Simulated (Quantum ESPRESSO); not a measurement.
# A series of single points on BaO

System: BaO (2 atoms in the cell).
Method: Kohn-Sham DFT of a periodic cell, LDA, GBRV 1.5 LDA, no spin polarisation (Quantum ESPRESSO 7.5).

The 7 runs differ only in the geometry, by an even scaling of the cell at fixed fractional positions. The structure derives from an entry of the Crystallography Open Database.

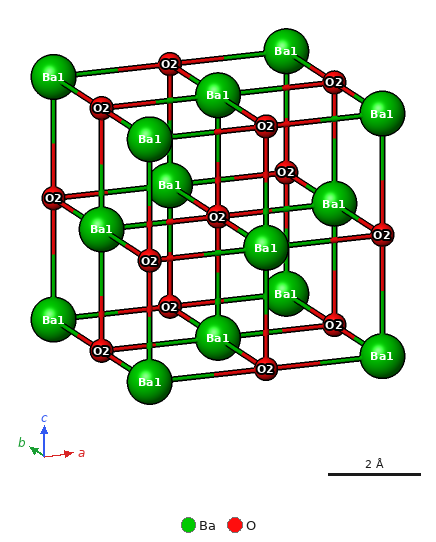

Figure 1. The structure of run 4 (ball-and-stick view of the cell 4 times as large as that of the calculation, set on its symmetry axes, seen slightly off an axis; atoms are numbered from 1 in the order of the input). An atom can appear more than once, as a periodic image.

### Input of run 4
```
&CONTROL
  calculation = 'scf'
  prefix = 'pwscf'
  outdir = './tmp'
  pseudo_dir = './pseudo'
  tstress = .true.
  disk_io = 'nowf'
/
&SYSTEM
  ibrav = 0
  nat = 2
  ntyp = 2
  ecutwfc = 45
  ecutrho = 360
  nbnd = 14
  occupations = 'smearing'
  smearing = 'fd'
  degauss = 0.00367493
/
&ELECTRONS
  conv_thr = 4d-10
  electron_maxstep = 120
  mixing_beta = 0.5
/
ATOMIC_SPECIES
Ba   137.3270 ba_lda_v1.uspp.F.UPF
O     15.9990 o_lda_v1.2.uspp.F.UPF
CELL_PARAMETERS angstrom
   0.0000000000    2.7500000000    2.7500000000
   2.7500000000    0.0000000000    2.7500000000
   2.7500000000    2.7500000000    0.0000000000
ATOMIC_POSITIONS crystal
Ba     0.0000000000    0.0000000000    0.0000000000
O      0.5000000000    0.5000000000    0.5000000000
K_POINTS automatic
8 8 8 0 0 0
```

Command:
```bash
OMP_NUM_THREADS=1 mpirun -n 2 pw.x -nk 2 -in pw.in > pw.out
```

Run 2 differs from it as follows:
```diff
-   0.0000000000    2.7500000000    2.7500000000
-   2.7500000000    0.0000000000    2.7500000000
-   2.7500000000    2.7500000000    0.0000000000
+   0.0000000000    2.7128332818    2.7128332818
+   2.7128332818    0.0000000000    2.7128332818
+   2.7128332818    2.7128332818    0.0000000000
```

### Results, with one run withheld

| run | volume per atom (Å³) | free energy per atom, from the lowest run given (meV) | pressure (GPa) | gap on the mesh (eV) |
| --- | --- | --- | --- | --- |
| 1 | 19.549 | 9.09 | 3.70 | 1.57 |
| 2 | 19.965 | ? | ? | ? |
| 3 | 20.381 | 0.00 | −0.21 | 1.74 |
| 4 | 20.797 | 2.50 | −1.85 | 1.82 |
| 5 | 21.213 | 9.02 | −3.32 | 1.89 |
| 6 | 21.629 | 19.16 | −4.62 | 1.96 |
| 7 | 22.045 | 32.49 | −5.78 | 2.02 |

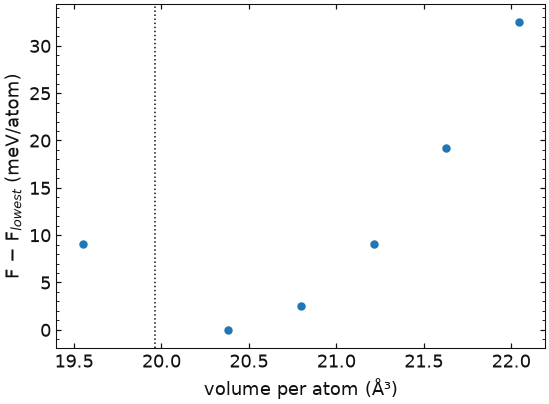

Figure 2. Free energy per atom of the runs given; the dotted line marks run 2.

Fit the runs given and predict run 2.

A cubic polynomial in V^(−2/3) (the Birch–Murnaghan form), fitted to the 6 runs given, misses them by at most 0.01 meV per atom. With x = V^(−2/3) − 0.13176 Å⁻², it reads F = 3.8727 − 3234.9 x + 6.6992e+05 x² + 1.4287e+06 x³ (meV per atom). At run 2 it gives 2.02 meV per atom, and the run itself gives 2.02. The slope of the fit gives a pressure −dF/dV of 1.71 GPa there, and the run prints 1.63 GPa. The two needn't agree exactly: the fit is approximate, and the printed stress is taken on a finite basis. The fit has its minimum at 20.351 Å³ per atom, where V d²F/dV² gives 85.7 GPa: the bulk modulus at this level, since symmetry fixes the shape and the positions. The gap on the mesh goes, without turning, from 1.57 eV in run 1 to 2.02 eV in run 7; run 2 has 1.66 eV. These are gaps of this functional on this mesh, which can miss the band edges; they aren't the measured gap.

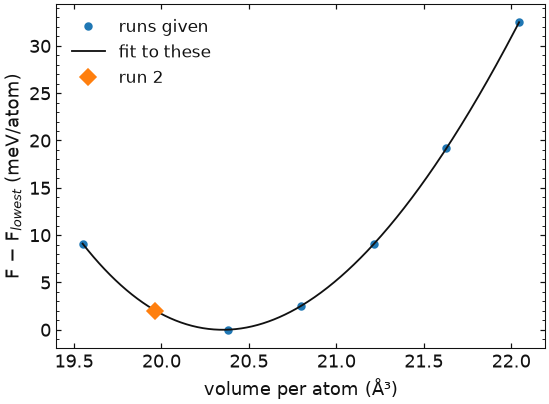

Figure 3. The fit and the withheld run.

### Some lines of the output (run 2)
```
[...]
     total energy              =    -102.59391146 Ry
     total energy              =    -102.70650715 Ry
     total energy              =    -102.86692315 Ry
     total energy              =    -102.86518123 Ry
     total energy              =    -102.87276260 Ry
     total energy              =    -102.87277119 Ry
     total energy              =    -102.87277062 Ry
     total energy              =    -102.87277087 Ry
     total energy              =    -102.87277135 Ry
     the Fermi energy is    10.0326 ev
!    total energy              =    -102.87277135 Ry
     The total energy is F=E-TS. E is the sum of the following terms:
     Computing stress (Cartesian axis) and pressure
          total   stress  (Ry/bohr**3)                   (kbar)     P=       16.27
```

Notes on the run: negative rho.

Run times: 7 timed runs behind this (LDA single point; inputs of 2 atoms) needed 6.1 to 7.2 s of wall time each (median 6.3 s), on 2 MPI ranks of AMD EPYC 9R45 (Zen 5). The hosts were shared, so the times are rough.
